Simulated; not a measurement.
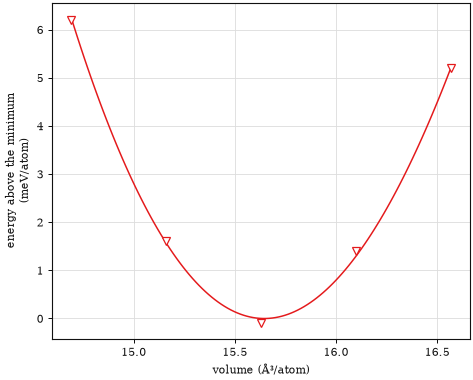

Plotted: energy above the minimum against volume.

How it was computed, with an electronic-structure code: third-order Birch-Murnaghan fit to density functional energies at scaled volumes of the given relaxed cell, shape and atoms relaxed at each volume (as far as symmetry leaves them free); energies count from the fitted minimum; plane waves with PAW datasets, Γ-centred k mesh. Level: r2SCAN, no spin polarisation.

> For which of these solids was it computed?
A. BaSn₅, P6/mmm (No. 191)
B. HgO₂, C2/m (No. 12)
C. HfIr₃, Pm-3m (No. 221)

B, HgO₂: energy above the minimum from −0.1 meV/atom to 6.2 meV/atom, V0 15.65 Å³/atom, B0 32.5 GPa. The others give: BaSn₅, energy above the minimum from 0.0 meV/atom to 14.9 meV/atom, V0 30.41 Å³/atom, B0 39.1 GPa; HfIr₃, energy above the minimum from 0.0 meV/atom to 58.0 meV/atom, V0 15.32 Å³/atom, B0 300 GPa.

For HgO₂, limits of the calculation: a crossing between the sampled k points may be missed; coarse k mesh; pressure derivative unusual.

Cost: 15 of the runs behind this (inputs of 3 to 6 atoms) took 29 s to 4.9 min of wall time each (median 2.6 min), on one thread of Arm Neoverse V1. The hosts were shared with other jobs. The program was a development build.
